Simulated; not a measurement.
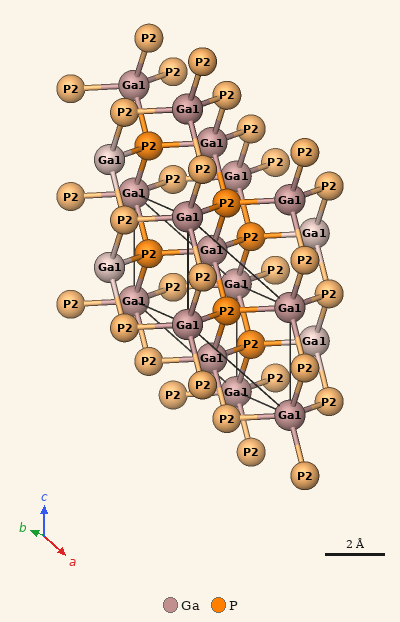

*The input geometry (ball-and-stick view of the cell 2 times as large as that of the calculation, set on its symmetry axes, repeated 1 × 1 × 2, seen slightly off an axis; neighbours outside the cell are drawn fainter; atoms are numbered from 1 in the order of the input).*

Near neighbours in the crystal (not all of them lie inside the picture): Ga has 4 P at 2.24 to 2.44 Å; P has 4 Ga at 2.24 to 2.44 Å.

Single-point calculation, with input and output: GaP

- system: GaP (2 atoms in the cell)
- method: DFT LDA, scalar-relativistic, plane waves, PAW, PAW set soft_1, no spin polarisation

The structure derives from an entry of the Crystallography Open Database. Figures and captions count atoms from 1; the log counts them from 0 in places.

**Output**
```
Warning: [file] the record states the generating functional pbe (its physics header spells it `PBE`), which answers neither for hamiltonian.xc's functional nor for the lda family's — results may be inconsistent (PPs are generated against a specific XC)
Warning: [file] the record states the generating functional pbe (its physics header spells it `PBE`), which answers neither for hamiltonian.xc's functional nor for the lda family's — results may be inconsistent (PPs are generated against a specific XC)
Engine: dft, x86_64-unknown-linux-gnu
Pseudopotentials: kind: paw
Pseudopotential: Ga, paw, valence charge 13, recommended cutoff 420 eV (normal), [file]
Pseudopotential: P, paw, valence charge 5, recommended cutoff 420 eV (normal), [file]
Functional definition: SPW92
  exchange = slater_x
  correlation = pw_c
Crystal: 2 atoms, lattice volume = 39.031 Å³
Basis set: ecut = 420 eV, 781 PW (Γ)
Bands: 13, of which v1, the nominal top of the filled ones, is band 9 counted from 1 (8 counted from 0)
Symmetry: 2 space group operations
Space group: C2 (ITA 5), of the structure as read, at distance tolerance 3.4e-5 Å
k-points: 282 of 1000 (time reversal used)
Non-local potential: Ga, projectors of the file, l = 0: 2, l = 1: 2, l = 2: 3, l = 3: 1
Non-local potential: P, projectors of the file, l = 0: 2, l = 1: 2, l = 2: 1
PAW form: soft (Blöchl's): semilocal exchange-correlation on the pseudo side does not see the compensation charge
PAW frozen core: Ga, regenerated for the run's functional, and the local potential with it (the file was generated under x = pbe(κ = 0.804, μ = 0.2195149727645171), c = pbe(β = 0.06672455060314922))
PAW frozen core: P, regenerated for the run's functional, and the local potential with it (the file was generated under x = pbe(κ = 0.804, μ = 0.2195149727645171), c = pbe(β = 0.06672455060314922))
PAW one-centre angular grid: Ga, 590 points (default); XC on 64 Gauss nodes
PAW one-centre angular grid: P, 110 points (default); XC on 64 Gauss nodes
Initial density: superposition of atomic densities (chi_scale 0.1, normalization cell, long waves kept (reshape's long-wave potential 0.00 eV rms))
Initial wavefunctions: pseudopotential atomic-orbital guess
Functional: x = slater, c = lda
SCF iter   1: F=—  HF=-4433.775021 eV  |F-HF|=—  |Δ(HF+E_count)|=         —  Δρ=4.50e-2  dr2=6.85e-1  ethr=3.10e-3  ⟨swp⟩=6.4  Hψ=25639  notcnv=0
preconditioner: auto → none  [insulator: Δε(μ)=0.641 eV  Ē_g=15.505 eV  σ=0.050 eV  W_gap=1.00  n_scr=12 (ndim 8)  ℏωp=25.2 eV  f_vac=0.000  D(μ)=0.00/eV (n_scr^D=0)  ε∞_Penn≈3.6]
SCF iter   2: F=—  HF=-4433.588117 eV  |F-HF|=—  |Δ(HF+E_count)|=   1.87e-1  Δρ=2.02e-2  dr2=9.02e-2  ethr=3.10e-3  ⟨swp⟩=2.2  Hψ=7377  notcnv=0
SCF iter   3: F=—  HF=-4433.573916 eV  |F-HF|=—  |Δ(HF+E_count)|=   1.42e-2  Δρ=5.41e-3  dr2=1.05e-2  ethr=5.01e-4  ⟨swp⟩=3.0  Hψ=7346  notcnv=0
SCF iter   4: F=—  HF=-4433.570157 eV  |F-HF|=—  |Δ(HF+E_count)|=   3.76e-3  Δρ=2.41e-3  dr2=8.26e-4  ethr=5.82e-5  ⟨swp⟩=2.0  Hψ=7332  notcnv=0
SCF iter   5: F=—  HF=-4433.569793 eV  |F-HF|=—  |Δ(HF+E_count)|=   3.64e-4  Δρ=5.50e-4  dr2=4.49e-5  ethr=4.59e-6  ⟨swp⟩=2.0  Hψ=6153  notcnv=0
SCF iter   6: F=—  HF=-4433.569793 eV  |F-HF|=—  |Δ(HF+E_count)|=   1.32e-7  Δρ=2.90e-5  dr2=2.05e-7  ethr=2.49e-7  ⟨swp⟩=2.4  Hψ=4562  notcnv=0
SCF iter   7: F=-4433.569793 eV  HF=-4433.569793 eV  |F-HF|=2.50e-9  |Δ(HF+E_count)|=   1.61e-7  Δρ=6.16e-6  dr2=7.61e-9  ethr=5.56e-10  ⟨swp⟩=11.0  Hψ=28138  notcnv=0
SCF 1 converged in 7 iterations: F = -4433.569793 eV  dr2 = 7.61e-9
  greatest PAW one-centre occupation: 0.995 electrons in one spin orbital (limit 2), on the Ga atom at site 0 (counted from 0), in its partial waves of l = 2
SCF converged after 7 iterations
Free energy (F): -4433.569793 eV
Harris-Foulkes:  -4433.569793 eV  (|F-HF|=2.50e-9)
Internal energy: -4433.569790 eV  (E = F + TS)
E sigma→0 (E₀):  -4433.569792 eV
Entropy (-TS):   -0.000003 eV (-0.001 meV/atom)
Fermi energy:    7.924768 eV
--- Per-component energies (eV) ---
  E_band       = -58.461005
  E_kinetic    = 182.283792
  E_local      = -1655.133800  (includes V_loc(G=0)·N_el)
  E_nonlocal   = -57.337072
  E_hartree    = 1004.421149
  E_xc         = -136.011159
  E_vxc        = -118.656192  (∫ρ·V_xc dr)
  E_paw        = -2444.877291  (= ΣΔE_a)
  E_vpaw       = -418.456337  (= ΣTr[D̂ρ^β])
  E_aug_tail   = -0.000206  (compensation charges beyond the density's cutoff)
  E_ewald      = -1328.761037
  E_core_change = 1.845833  (= ΣΔE_core)
  E_smearing   = -0.000003  (= −TS)
  E_closure    = -0.000000  (closes the sum)
  Σ components = -4433.569793   (vs F -4433.569793, Δ=0.00e0)
--- Forces (eV/Å), atoms counted from 1 ---
  atom   1  Ga    -1.67236218     0.00000000     0.00000000
  atom   2  P      1.67234840     0.00000000     0.00000000
  max |Σ_I F_I| component: 1.38e-5 eV/Å
--- Stress (GPa, compression-positive) ---
       -1.786916       0.000000       0.000000
        0.000000       5.798627      -5.359321
        0.000000      -5.359321      -0.456785
  P = ⅓ Tr σ = 1.1850 GPa (11.850 kbar)
--- Band table (eV; the first three rows and the last of 282) ---
  k-point 0: bands = ["-7.5568", "-7.5446", "-7.4800", "-7.4167", "-7.4058", "-5.4763", "6.7588", "7.1854", "7.8379", "9.1292", "10.9237", "11.1533", "11.4926"]
  k-point 1: bands = ["-7.5655", "-7.5370", "-7.4775", "-7.4173", "-7.4055", "-5.3404", "5.7443", "6.8614", "7.6589", "9.7397", "11.0770", "11.4989", "11.7345"]
  k-point 2: bands = ["-7.5842", "-7.5218", "-7.4713", "-7.4182", "-7.4039", "-4.9413", "3.9313", "6.3835", "7.3406", "9.6574", "11.5741", "12.1831", "12.8791"]
  k-point 281: bands = ["-7.6455", "-7.4499", "-7.4446", "-7.4433", "-7.3915", "-2.5104", "-0.0009", "4.7725", "4.8423", "8.9517", "9.2930", "17.3861", "17.4513"]
```

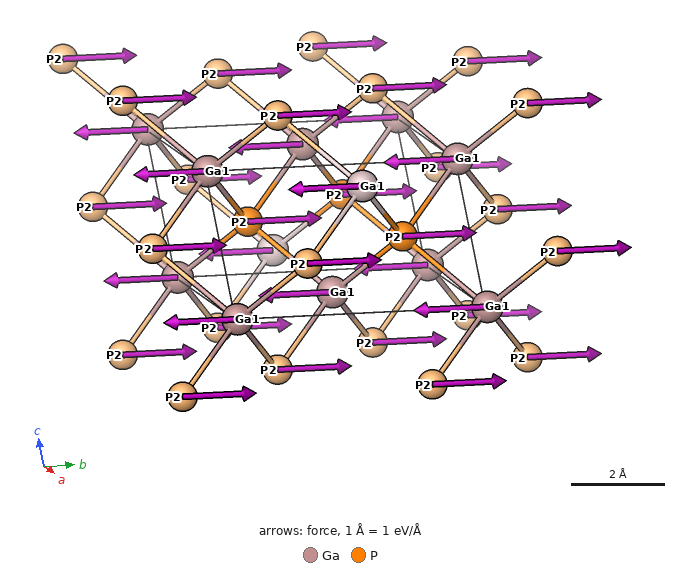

*Forces on the atoms as pink arrows (ball-and-stick view of the cell 2 times as large as that of the calculation, set on its symmetry axes, seen slightly off an axis; neighbours outside the cell are drawn fainter; atoms are numbered from 1 in the order of the input).*

The largest act on Ga1 (1.67 eV/Å); P2 (1.67 eV/Å). The geometry is not a stationary point of this energy.

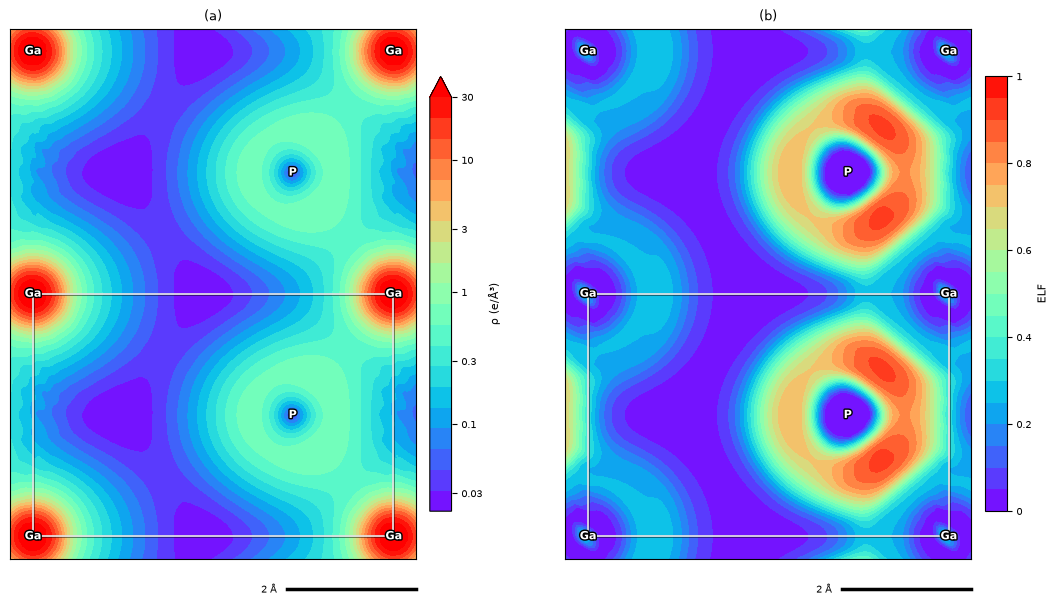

*(a) valence pseudo-density; (b) ELF on the (100) plane of the conventional cell.*

The section cuts through Ga and P sites. Ga–P (2.44 Å): ρ at the midpoint is about 0.48 e/Å³; the ELF is about 0.75 at the midpoint. Away from the nuclei the density in this plane falls to 0.02 e/Å³ at its lowest. The fields are those of the smooth PAW valence density.

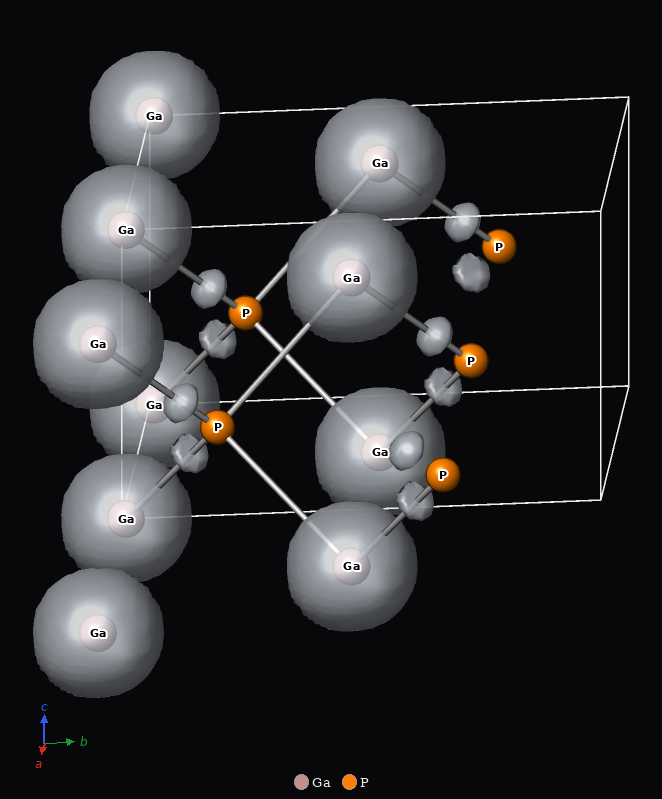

*Isosurface of the valence electron density at 0.8 e/Å³ (grey), seen at an oblique angle. Sticks mark near contacts. The outline is the cell set on symmetry axes.*

At this value the density breaks into separate islands; it holds about 50 % of the electrons treated as valence (semicore included). It is pinched off along the Ga–P (2.24 Å) and Ga–P (2.44 Å) contacts. On the grid the lowest density along these lines, outside the cores, is 0.63 e/Å³ (Ga–P, 2.24 Å) and 0.46 e/Å³ (Ga–P, 2.44 Å).

This output came from the following input.

**The input**
```yaml
crystal:
  lattice:
    - [0.0, 2.5070063123, 2.7900554121]
    - [2.7900554121, 0.0, 2.7900554121]
    - [2.7900554121, 2.5070063123, 0.0]
  atoms:
    - { symbol: Ga, position: [-0.0090637538, 0.0090637538, 0.0090637538] }
    - { symbol: P, position: [0.7704028206, 0.7295971794, 0.7295971794] }
basis:
  ecutwfc: 420
kpoints:
  mp_grid: { grid: [10, 10, 10] }
hamiltonian:
  xc: lda
  pseudopotentials: { kind: paw, paw: { folder: soft_1 } }
scf:
  occupations: { method: gaussian, width: 0.05 }
output:
  forces: true
  stress: true
  eigenvalues: true
  write_density: true
  write_potential: true
  elf: true
  volumetric_format: npy
```

Launch command:
```bash
dft run input.yaml --threads 1 --pin off --max-ram 2048MiB --backend cpu --events-out ev --progress --plain --runs-dir out
```

**Results in brief**

- outcome: converged
- space group (tolerance 0.01 Å): C2 (5)
- electrons treated: 18
- free energy: −4433.5698 eV
- Fermi energy: 7.925 eV
- gap on the k-point mesh: 0.18 eV
- pressure: 1.18 GPa
- largest force (length of the vector): 1.672 eV/Å
- hardware: 1 thread of Intel Xeon @ 2.50GHz (Skylake/Cascade Lake), 64 GiB of memory available, shared host
- wall time: 21 s
- peak memory: 0.49 GiB

**Remarks**

The program warns: the PAW datasets were made with another functional.
